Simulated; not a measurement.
## Energy of C along a shift of atoms along one path

System: C (R-3m, 4 atoms in the cell).
Method: DFT PBE, scalar-relativistic, plane waves, PAW, no spin polarisation.

The 7 runs differ only in the geometry, by a shift of atoms along one path in a fixed cell. The shift s is measured from run 4: C1 moves along the Cartesian direction (0.58, 0.58, −0.58), and C2, C3 and C4 with it in fixed proportion. The structure derives from an entry of the Crystallography Open Database.

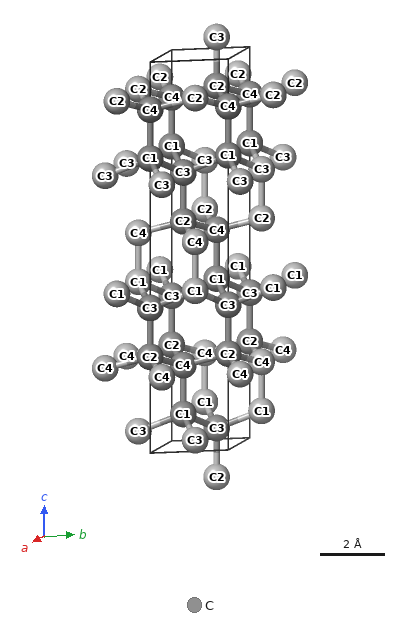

Figure 1. The structure of run 4 (ball-and-stick view of the cell 3 times as large as that of the calculation, set on its symmetry axes, seen slightly off an axis; neighbours outside the cell are drawn fainter; atoms are numbered from 1 in the order of the input).

## Input of run 4
```yaml
crystal:
  lattice:
    - [0.0, -1.7857375322, -1.7857375322]
    - [-1.7857375322, 0.0, -1.7857375322]
    - [1.7857375322, 1.7857375322, -3.5714750644]
  atoms:
    - { symbol: C, position: [0.7536370504, 0.7536370504, 0.739088222] }
    - { symbol: C, position: [0.2463629496, 0.2463629496, 0.260911778] }
    - { symbol: C, position: [0.3713629496, 0.3713629496, 0.885911778] }
    - { symbol: C, position: [0.8786370504, 0.8786370504, 0.364088222] }
basis:
  ecutwfc: 420
kpoints:
  mp_grid: { grid: [12, 12, 10] }
hamiltonian:
  xc: pbe
scf:
  occupations: { method: gaussian, width: 0.05 }
output:
  forces: true
  stress: true
  eigenvalues: true
```

Command:
```bash
dft run input.yaml --threads 2 --pin off --max-ram 5120MiB --backend cpu --events-out ev --progress --plain --runs-dir out
```

Run 2 differs from it as follows:
```diff
-    - { symbol: C, position: [0.7536370504, 0.7536370504, 0.739088222] }
-    - { symbol: C, position: [0.2463629496, 0.2463629496, 0.260911778] }
-    - { symbol: C, position: [0.3713629496, 0.3713629496, 0.885911778] }
-    - { symbol: C, position: [0.8786370504, 0.8786370504, 0.364088222] }
+    - { symbol: C, position: [0.7572741008, 0.7572741008, 0.7281764439] }
+    - { symbol: C, position: [0.2427258992, 0.2427258992, 0.2718235561] }
+    - { symbol: C, position: [0.3677258992, 0.3677258992, 0.8968235561] }
+    - { symbol: C, position: [0.8822741008, 0.8822741008, 0.3531764439] }
```

## Results, with one run withheld

| run | shift s of C1 (Å) | free energy per atom, from the lowest run given (meV) | pressure (GPa) | gap on the mesh (eV) | force along the path (eV/Å) |
| --- | --- | --- | --- | --- | --- |
| 1 | −0.0600 | 362.29 | 5.26 | 2.89 | 27.590 |
| 2 | −0.0450 | ? | ? | ? | ? |
| 3 | −0.0300 | 183.04 | 2.72 | 3.46 | 20.126 |
| 4 | 0.0000 | 61.44 | 1.01 | 3.88 | 12.245 |
| 5 | 0.0150 | 23.09 | 0.47 | 4.03 | 8.199 |
| 6 | 0.0300 | 0.00 | 0.15 | 4.13 | 4.110 |
| 7 | 0.1050 | 114.85 | 1.76 | 3.69 | −16.228 |

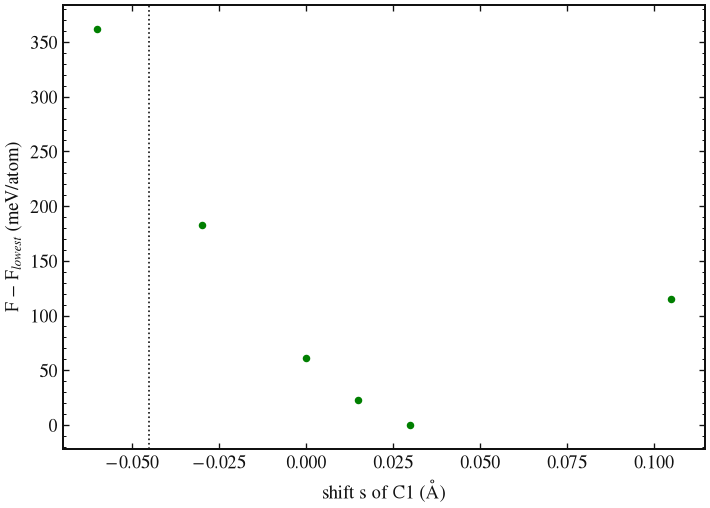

Figure 2. Free energy per atom of the runs given; the dotted line marks run 2.

Fit the runs given and predict run 2.

A cubic polynomial in the coordinate, fitted to the 6 runs given, misses them by at most 0.16 meV per atom. With x = s − 0.0100, it reads F = 34.331 − 2394 x + 33327 x² + 8373.7 x³ (meV per atom). At run 2 it gives 265.42 meV per atom, and the run itself gives 265.66. The slope of the fit gives a force −dF/ds of 23.936 eV/Å along the path (summed over the atoms that move), and the printed forces give 23.920 eV/Å. The fit has its minimum at s = 0.0454 Å. The gap on the mesh lies between 2.89 eV (run 1) and 4.13 eV (run 6); run 2 has 3.19 eV. These are gaps of this functional on this mesh, which can miss the band edges; they aren't the measured gap.

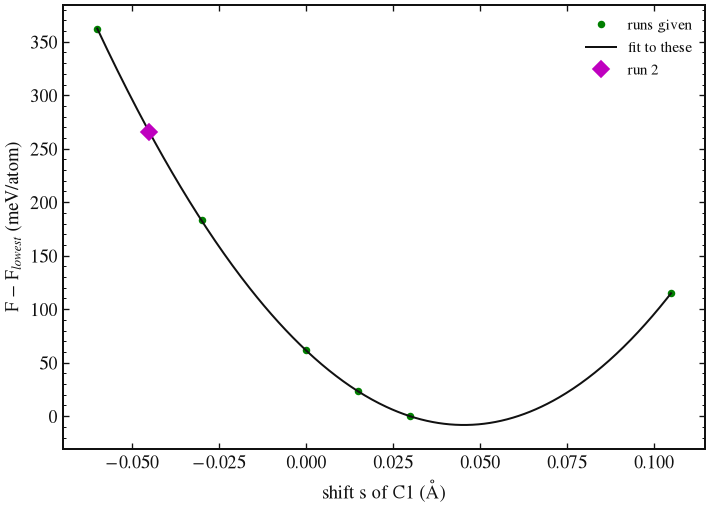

Figure 3. The fit and the withheld run.

## Output, shortened to warnings, some set-up lines, iterations and results (run 2)
```
Warning: the atoms were moved onto the symmetric positions of the space group found under crystal.symmetry.tolerance 1.0e-5 (fractional; no operation is sought that the atoms, as they stand in a round, miss by more than twice it, and no atom is moved by as much as it), and the run uses the moved positions. Before a round's move an operation carried an atom to 3.17e-6 Å from where it should land, …
Warning: crystal.symmetry: narrowed to the stabiliser of the k-point mesh — unitary ops 12 → 4; excluded 8 operations that carry a point of the 12×12×10 mesh (shift [0, 0, 0]) off the mesh (the run samples exactly the mesh kpoints.mp_grid names, as under crystal.symmetry.detect: false, and its converged state has the mesh's symmetry, not the crystal's; ε∞, the Born charges and the force constants …
Basis set: ecut = 420 eV, 457 PW (Γ), exchange–correlation on 36×36×60 points (8 copies of the dense FFT grid, shifted against one another)
Symmetry: 4 space group operations
k-points: 398 of 1440
Initial density: superposition of atomic densities (neutral atoms: chi_scale 0, normalization atom), corrected by the library's trained network
[...]
SCF iter   1: F=—  HF=-1002.138896 eV  |F-HF|=—  |Δ(HF+E_count)|=         —  Δρ=4.95e-3  dr2=2.98e-3  ethr=1.77e-3  ⟨swp⟩=5.8  Hψ=28068  notcnv=0
SCF iter   2: F=—  HF=-1002.138015 eV  |F-HF|=—  |Δ(HF+E_count)|=   8.81e-4  Δρ=2.08e-3  dr2=4.26e-4  ethr=1.86e-5  ⟨swp⟩=1.5  Hψ=8891  notcnv=0
SCF iter   3: F=—  HF=-1002.137989 eV  |F-HF|=—  |Δ(HF+E_count)|=   2.53e-5  Δρ=2.56e-4  dr2=3.66e-6  ethr=2.67e-6  ⟨swp⟩=2.6  Hψ=8102  notcnv=0
SCF iter   4: F=—  HF=-1002.137987 eV  |F-HF|=—  |Δ(HF+E_count)|=   2.48e-6  Δρ=3.73e-5  dr2=7.93e-8  ethr=2.28e-8  ⟨swp⟩=2.3  Hψ=7972  notcnv=0
SCF iter   5: F=-1002.137987 eV  HF=-1002.137987 eV  |F-HF|=1.35e-9  |Δ(HF+E_count)|=   1.11e-7  Δρ=3.65e-6  dr2=7.23e-10  ethr=4.95e-10  ⟨swp⟩=2.2  Hψ=7741  notcnv=0
SCF iter   6: F=-1002.137987 eV  HF=-1002.137987 eV  |F-HF|=1.00e-11  |Δ(HF+E_count)|=   1.44e-9  Δρ=3.00e-7  dr2=9.36e-12  ethr=4.52e-12  ⟨swp⟩=1.4  Hψ=14459  notcnv=0
SCF 1 converged in 6 iterations: F = -1002.137987 eV  dr2 = 9.36e-12
SCF converged after 6 iterations
Free energy (F): -1002.137987 eV
Harris-Foulkes:  -1002.137987 eV  (|F-HF|=1.00e-11)
Internal energy: -1002.137987 eV  (E = F + TS)
E sigma→0 (E₀):  -1002.137987 eV
Fermi energy:    15.593203 eV
--- Per-component energies (eV) ---
  E_band       = 69.339300
  E_kinetic    = 368.522607
  E_local      = -245.265591  (includes V_loc(G=0)·N_el)
  E_nonlocal   = 106.724760
  E_hartree    = 53.704185
  E_xc         = -194.564868
  E_vxc        = -241.530508  (∫ρ·V_xc dr)
  E_paw        = -396.785821  (= ΣΔE_a)
  E_vpaw       = -26.520397  (= ΣTr[D̂ρ^β])
  E_aug_tail   = 0.000037  (compensation charges beyond the density's cutoff)
  E_ewald      = -694.473295
  E_smearing   = -0.000000  (= −TS)
  E_closure    = -0.000000  (closes the sum)
  Σ components = -1002.137987   (vs F -1002.137987, Δ=0.00e0)
--- Forces (eV/Å), atoms counted from 1 ---
  atom   1  C      3.56945784     3.56945784    -3.56949866
  atom   2  C     -3.33577356    -3.33577356     3.33576328
  atom   3  C     -3.56945784    -3.56945784     3.56949866
  atom   4  C      3.33577356     3.33577356    -3.33576328
  max |Σ_I F_I| component: 4.44e-16 eV/Å
--- Stress (GPa, compression-positive) ---
        3.886532      -4.575147       4.575368
       -4.575147       3.886532       4.575368
        4.575368       4.575368       3.886822
  P = ⅓ Tr σ = 3.8866 GPa (38.866 kbar)
```

The program warns: the structure was made exactly symmetric; the k-point mesh lowers the symmetry that the run can use.

Run times: 7 timed runs behind this (PBE single point; inputs of 4 atoms) took 6 to 6.8 s of wall time each (median 6.4 s), on 2 threads of Intel Xeon at 2.5 GHz (Skylake/Cascade Lake). The hosts were shared, so the times are rough. The program was a development build.
